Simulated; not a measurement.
**Band-structure calculation of BeSe**

BeSe (F-43m, 2 atoms in the cell), computed with DFT, PBE, plane waves, PAW, no spin polarisation.

The structure derives from an entry of the Crystallography Open Database. The geometry comes from this level: r2SCAN (a point of a series of strains). Figures and captions count atoms from 1; the log counts them from 0 in places.

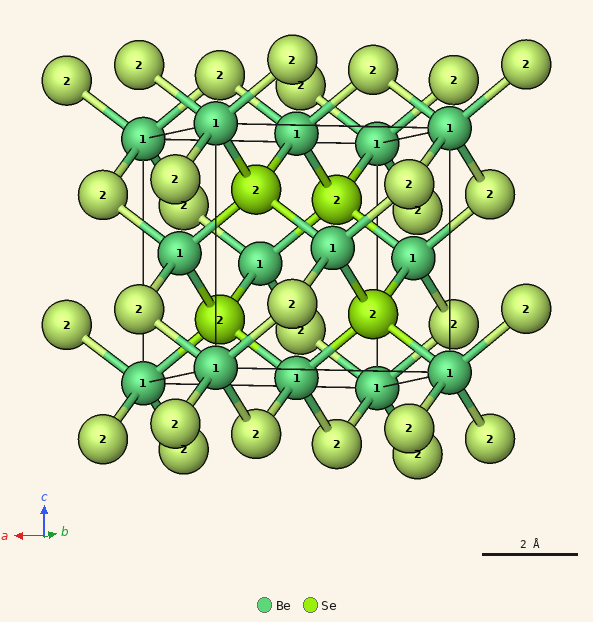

*The structure as given in the input (ball-and-stick view of the cell 4 times as large as that of the calculation, set on its symmetry axes, seen at an oblique angle; neighbours outside the cell are drawn fainter; atoms are numbered from 1 in the order of the input).*

Near neighbours in the crystal (not all of them lie inside the picture): Be has 4 Se at 2.24 Å; Se has 4 Be at 2.24 Å.

## The input
```yaml
crystal:
  lattice:
    - [0.0, 2.5810355899, 2.5810355899]
    - [2.5810355899, 0.0, 2.5810355899]
    - [2.5810355899, 2.5810355899, 0.0]
  atoms:
    - { symbol: Be, position: [0.0, 0.0, 0.0] }
    - { symbol: Se, position: [0.25, 0.25, 0.25] }
kpoints:
  mp_grid: { grid: [8, 8, 8] }
  band_path:
    path:
      - [0.0, 0.0, 0.0]
      - [-0.5, -0.5, 0.0]
      - [-0.375, -0.375, 0.25]
      - [-0.375, 0.0, 0.375]
      - [0.0, 0.0, 0.5]
      - [-0.5, -0.25, 0.25]
      - [0.0, 0.5, 0.5]
    npoints: 1
hamiltonian:
  xc: pbe
scf:
  occupations: { method: fermi_dirac, width: 0.02 }
  n_extra_bands: 4
output:
  forces: true
  stress: true
  eigenvalues: true
  write_density: true
  write_potential: true
  elf: true
  volumetric_format: npy
```

Launch command:
```bash
dft run input.yaml --threads 4 --pin off --max-ram 4608MiB --backend cpu --events-out ev --progress --plain --runs-dir out
```

## What the program printed
```
scf.n_extra_bands = 4 over 9 filled bands (N_el = 18.0): the run solves 13 bands
Engine: dft, aarch64-unknown-linux-gnu
Pseudopotentials: kind: paw
Pseudopotential: Be, paw, valence charge 2, recommended cutoff 420 eV (normal), Be.paw
Pseudopotential: Se, paw, valence charge 16, recommended cutoff 420 eV (normal), Se.paw
Functional definition: PBE
  parameter kappa = 0.804
  parameter beta = 0.06672455060314922
  exchange = pbe_x(kappa = kappa, mu = beta*pi^2/3)
  correlation = pbe_c(beta = beta)
Crystal: 2 atoms, lattice volume = 34.388 Å³
Basis set: ecut = 420 eV, 645 PW (Γ), exchange–correlation on 50×50×50 points (8 copies of the dense FFT grid, shifted against one another)
Bands: 13, of which v1, the nominal top of the filled ones, is band 9 counted from 1 (8 counted from 0)
Symmetry: 24 space group operations
Space group: F-43m (ITA 216), of the structure as read, at distance tolerance 3.3e-5 Å
k-points: 29 of 512 (time reversal used)
Non-local potential: Be, projectors of the file, l = 0: 2, l = 1: 2, l = 2: 1
Non-local potential: Se, projectors of the file, l = 0: 2, l = 1: 2, l = 2: 3, l = 3: 1
PAW form: soft (Blöchl's): semilocal exchange-correlation on the pseudo side does not see the compensation charge
PAW one-centre angular grid: Be, 110 points (default); XC on 64 Gauss nodes
PAW one-centre angular grid: Se, 590 points (default); XC on 64 Gauss nodes
Initial density: superposition of atomic densities (neutral atoms: chi_scale 0, normalization atom), corrected by the library's trained network
Initial wavefunctions: pseudopotential atomic-orbital guess
Functional: x = pbe(κ = 0.804, μ = 0.2195149727645171), c = pbe(β = 0.06672455060314922)
SCF iter   1: F=—  HF=-5563.436613 eV  |F-HF|=—  |Δ(HF+E_count)|=         —  Δρ=4.03e-4  dr2=1.42e-5  ethr=1.77e-3  ⟨swp⟩=6.2  Hψ=2328  notcnv=0
preconditioner: auto → none  [insulator: Δε(μ)=2.653 eV  Ē_g=12.077 eV  σ=0.020 eV  W_gap=1.00  n_scr=14 (ndim 8)  ℏωp=17.9 eV  f_vac=0.012  D(μ)=0.00/eV (n_scr^D=0)  ε∞_Penn≈3.2]
SCF iter   2: F=—  HF=-5563.436586 eV  |F-HF|=—  |Δ(HF+E_count)|=   2.75e-5  Δρ=3.89e-4  dr2=6.26e-5  ethr=7.87e-8  ⟨swp⟩=2.2  Hψ=901  notcnv=0
SCF iter   3: F=—  HF=-5563.436579 eV  |F-HF|=—  |Δ(HF+E_count)|=   6.54e-6  Δρ=1.42e-4  dr2=3.39e-6  ethr=7.87e-8  ⟨swp⟩=2.0  Hψ=638  notcnv=0
SCF iter   4: F=—  HF=-5563.436593 eV  |F-HF|=—  |Δ(HF+E_count)|=   1.37e-5  Δρ=7.81e-5  dr2=2.91e-6  ethr=1.88e-8  ⟨swp⟩=2.0  Hψ=638  notcnv=0
SCF iter   5: F=—  HF=-5563.436592 eV  |F-HF|=—  |Δ(HF+E_count)|=   7.27e-7  Δρ=3.40e-5  dr2=5.80e-7  ethr=1.61e-8  ⟨swp⟩=2.1  Hψ=478  notcnv=0
SCF iter   6: F=-5563.436592 eV  HF=-5563.436592 eV  |F-HF|=9.64e-8  |Δ(HF+E_count)|=   2.32e-7  Δρ=1.27e-5  dr2=8.69e-8  ethr=5.56e-10  ⟨swp⟩=5.0  Hψ=2134  notcnv=0
SCF 1 converged in 6 iterations: F = -5563.436592 eV  dr2 = 8.69e-8
  greatest PAW one-centre occupation: 1.000 electrons in one spin orbital (limit 2), on the Se atom at site 1 (counted from 0), in its partial waves of l = 2
NSCF: frozen V_eff on 7 k-points
SCF converged after 6 iterations
Free energy (F): -5563.436592 eV
Harris-Foulkes:  -5563.436592 eV  (|F-HF|=9.64e-8)
Internal energy: -5563.436592 eV  (E = F + TS)
E sigma→0 (E₀):  -5563.436592 eV
Fermi energy:    8.166201 eV
--- Per-component energies (eV) ---
  E_band       = -385.399791
  E_kinetic    = 139.026719
  E_local      = -2531.975949  (includes V_loc(G=0)·N_el)
  E_nonlocal   = -591.890119
  E_hartree    = 1250.065880
  E_xc         = -124.046239
  E_vxc        = -119.139243  (∫ρ·V_xc dr)
  E_paw        = -1970.395118  (= ΣΔE_a)
  E_vpaw       = 218.461671  (= ΣTr[D̂ρ^β])
  E_aug_tail   = -0.000524  (compensation charges beyond the density's cutoff)
  E_ewald      = -1734.221242
  E_smearing   = -0.000000  (= −TS)
  E_closure    = -0.000000  (closes the sum)
  Σ components = -5563.436592   (vs F -5563.436592, Δ=0.00e0)
--- Forces (eV/Å), atoms counted from 1 ---
  atom   1  Be     0.00000000    -0.00000000     0.00000000
  atom   2  Se    -0.00000000    -0.00000000    -0.00000000
  max |Σ_I F_I| component: 3.20e-16 eV/Å
--- Stress (GPa, compression-positive) ---
        0.700240       0.000000      -0.000000
       -0.000000       0.700240       0.000000
       -0.000000       0.000000       0.700240
  P = ⅓ Tr σ = 0.7002 GPa (7.002 kbar)
--- Band table (eV; the first three rows and the last of 29) ---
  k-point 0: bands = ["-39.8266", "-39.8266", "-39.8266", "-39.8207", "-39.8207", "-6.8943", "6.8384", "6.8384", "6.8384", "11.1277", "11.8622", "11.8622", "11.8622"]
  k-point 1: bands = ["-39.8266", "-39.8265", "-39.8265", "-39.8207", "-39.8207", "-6.7435", "5.5402", "6.6315", "6.6315", "11.3757", "12.2063", "12.2063", "12.9382"]
  k-point 2: bands = ["-39.8264", "-39.8263", "-39.8263", "-39.8207", "-39.8207", "-6.3339", "3.4751", "6.2238", "6.2238", "11.2940", "12.7485", "12.7485", "15.1111"]
  k-point 28: bands = ["-39.8260", "-39.8260", "-39.8251", "-39.8209", "-39.8204", "-5.0960", "2.4762", "3.0919", "3.5984", "12.9807", "13.9380", "14.2272", "14.8083"]
```

## File bands.tsv
```
# k_distance	band_0	band_1	band_2	band_3	band_4	band_5	band_6	band_7	band_8	band_9	band_10	band_11	band_12
# fermi_ev = 8.166201
# lock_threshold_ev = 1e-6
# [0, 0, 0] at k_distance = 0.000000
# [-0.5, -0.5, 0] at k_distance = 1.217183
# [-0.375, -0.375, 0.25] at k_distance = 1.647522
# [-0.375, 0, 0.375] at k_distance = 2.392892
# [0, 0, 0.5] at k_distance = 3.138261
# [-0.5, -0.25, 0.25] at k_distance = 3.998939
# [0, 0.5, 0.5] at k_distance = 5.359791
# levels_relative_to = fermi_ev
# free_energy_ev = -5563.436592
# largest_residual_norms_ev = 4.215e-4 5.347e-4 5.430e-4 6.275e-4 3.405e-4 2.494e-4 4.038e-4 4.900e-4 7.331e-4 6.741e-4 3.278e-4 6.827e-4 1.374e-3
0.000000	-47.992842	-47.992842	-47.992842	-47.986948	-47.986948	-15.060496	-1.327807	-1.327807	-1.327807	2.961533	3.696032	3.696032	3.696032
1.217183	-47.993111	-47.991252	-47.991252	-47.987386	-47.986291	-13.295876	-6.346695	-3.943185	-3.943185	1.327803	2.892199	10.310726	10.310726
1.647522	-47.992653	-47.991562	-47.991475	-47.987156	-47.986506	-13.313168	-5.930297	-5.286110	-3.510725	2.443523	5.490494	8.334449	8.659359
2.392892	-47.992653	-47.991562	-47.991475	-47.987156	-47.986506	-13.313168	-5.930297	-5.286110	-3.510725	2.443523	5.490494	8.334449	8.659359
3.138261	-47.992290	-47.992101	-47.992101	-47.986780	-47.986780	-13.745146	-6.961654	-2.387215	-2.387215	2.974847	4.653665	4.653665	8.660106
3.998939	-47.992212	-47.992152	-47.991253	-47.987109	-47.986560	-13.262153	-5.689964	-5.074342	-4.567753	4.814528	5.771814	6.060961	6.642138
5.359791	-47.993111	-47.991252	-47.991252	-47.987386	-47.986291	-13.295876	-6.346695	-3.943185	-3.943185	1.327803	2.892199	10.310726	10.310726
```

## File rho_z.tsv
```
# z_ang	rho[e/angstrom^3]
# format = dft-planar-average/11
# lattice	0.000000000	2.581035590	2.581035590
# lattice	2.581035590	0.000000000	2.581035590
# lattice	2.581035590	2.581035590	0.000000000
# sites	2
# site	4	0.000000000	0.000000000	0.000000000
# site	34	1.290517795	1.290517795	1.290517795
0.000000	2.882987e-1
0.146005	3.761752e-1
0.292011	5.227629e-1
0.438016	7.683428e-1
0.584022	1.129207e0
0.730027	1.520319e0
0.876033	1.742890e0
1.022038	1.643566e0
1.168043	1.282827e0
1.314049	8.687219e-1
1.460054	5.546868e-1
1.606060	3.653258e-1
1.752065	2.618004e-1
1.898070	2.040981e-1
2.044076	1.671233e-1
2.190081	1.398146e-1
2.336087	1.202753e-1
2.482092	1.085324e-1
2.628098	1.035527e-1
2.774103	1.051505e-1
2.920108	1.136272e-1
3.066114	1.290976e-1
3.212119	1.529793e-1
3.358125	1.865333e-1
3.504130	2.301002e-1
```

## File v_z.tsv
```
# z_ang	v_es[eV]	v_tot[eV]
# format = dft-planar-average/11
# xc	pbe
# density_cutoff_ev	1680
# datasets	Be=:simpson_from_first_knot:soft	Se=:simpson_from_first_knot:soft
# lattice	0.000000000	2.581035590	2.581035590
# lattice	2.581035590	0.000000000	2.581035590
# lattice	2.581035590	2.581035590	0.000000000
# sites	2
# site	4	0.000000000	0.000000000	0.000000000
# site	34	1.290517795	1.290517795	1.290517795
0.000000	5.841092e-1	-9.914699e0
0.146005	-1.748575e-1	-1.115184e1
0.292011	-1.917239e-1	-1.152812e1
0.438016	3.331799e-1	-1.126838e1
0.584022	1.141414e0	-1.064842e1
0.730027	2.007770e0	-9.893896e0
0.876033	2.727534e0	-9.153692e0
1.022038	3.250895e0	-8.410671e0
1.168043	3.710646e0	-7.550810e0
1.314049	4.179426e0	-6.547074e0
1.460054	4.719403e0	-5.389452e0
1.606060	5.438609e0	-4.052893e0
1.752065	6.444357e0	-2.465680e0
1.898070	7.688869e0	-6.786236e-1
2.044076	8.865978e0	9.830841e-1
2.190081	9.619068e0	2.139293e0
2.336087	9.900387e0	2.692642e0
2.482092	9.846293e0	2.755762e0
2.628098	9.521193e0	2.409206e0
2.774103	8.919665e0	1.642354e0
2.920108	7.948647e0	3.915174e-1
3.066114	6.657939e0	-1.281483e0
3.212119	5.207361e0	-3.291487e0
3.358125	3.641940e0	-5.562610e0
3.504130	1.991070e0	-7.909626e0
```

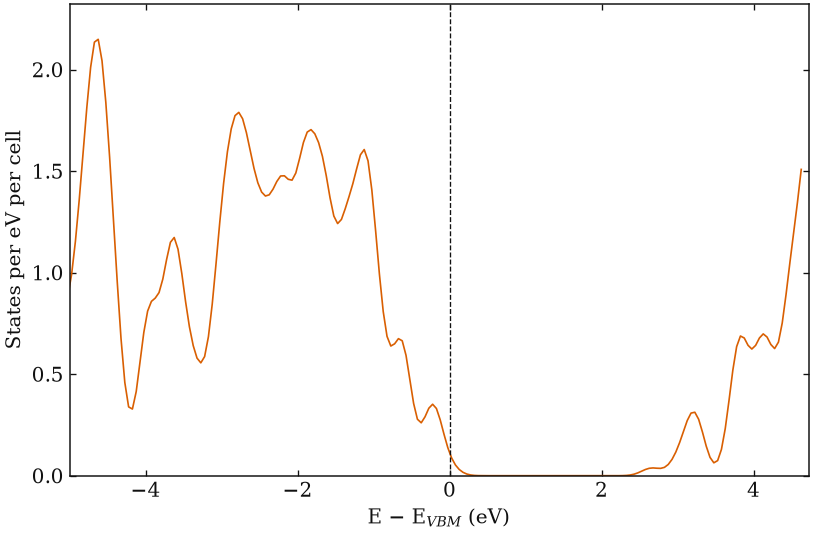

*Density of states (the curve is built from the levels of the k mesh with Gaussians 0.3 eV wide, which also blur the band edges), with energies from the valence-band top.*

There is a gap of 2.66 eV on the k-point mesh. Small ripples come from the finite k-point mesh.

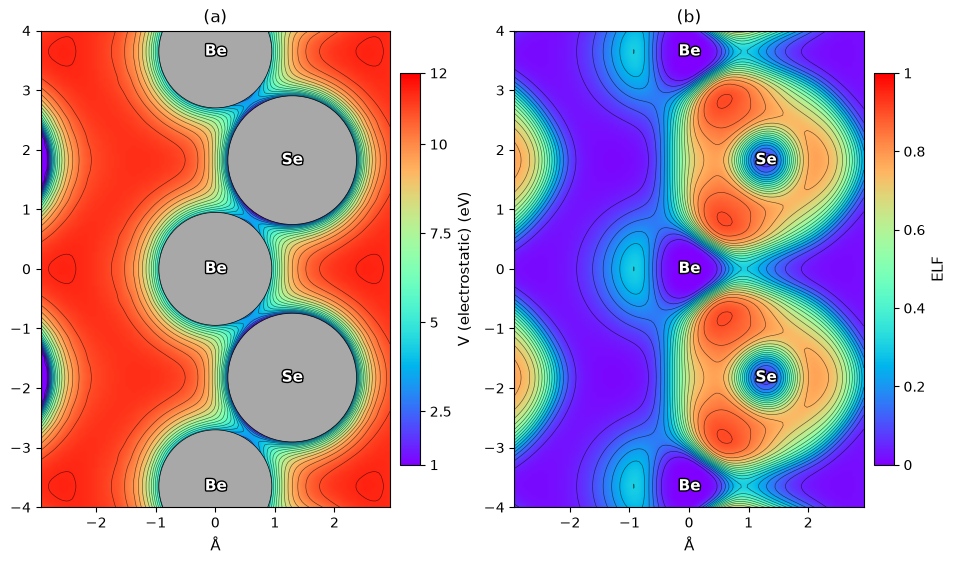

*(a) electrostatic potential energy of an electron; (b) electron localisation function on the (101) plane of the conventional cell. Grey discs, where drawn, cover atomic cores.*

Atoms in the plane: Be and Se. Outside the cores the potential energy rises away from the atoms and is highest about 2.2 Å from the nearest atoms; outside the discs it spans about 10 eV, and its zero is arbitrary. In a PAW calculation such maps are meaningful between the atoms, not at the nuclei.

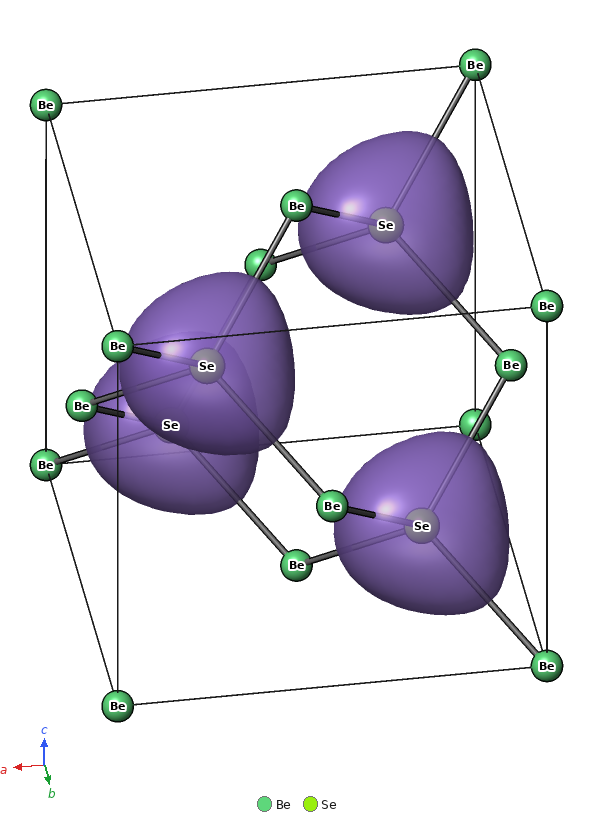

*Isosurface of the valence electron density at 0.5 e/Å³ (purple), seen at an oblique angle. Sticks mark near contacts. The outline is the cell set on symmetry axes.*

At this value the density breaks into separate islands; it holds about 75 % of the electrons treated as valence. It is pinched off along the Be–Se (2.24 Å) contacts. On the grid the lowest density along these lines, outside the cores, is 0.38 e/Å³ (Be–Se, 2.24 Å).

## Results in brief

- outcome: converged
- space group (tolerance 0.01 Å): F-43m (216)
- electrons treated: 18
- free energy: −5563.4366 eV
- Fermi energy: 8.166 eV
- gap on the k-point mesh: 2.66 eV
- pressure: 0.70 GPa
- largest force (length of the vector): under 0.001 eV/Å
- hardware: 4 threads of Arm Neoverse V2, 24 GiB of memory available, shared host
- wall time: 0.64 s (CPU time 1.9 s)
- peak memory: 0.3 GiB
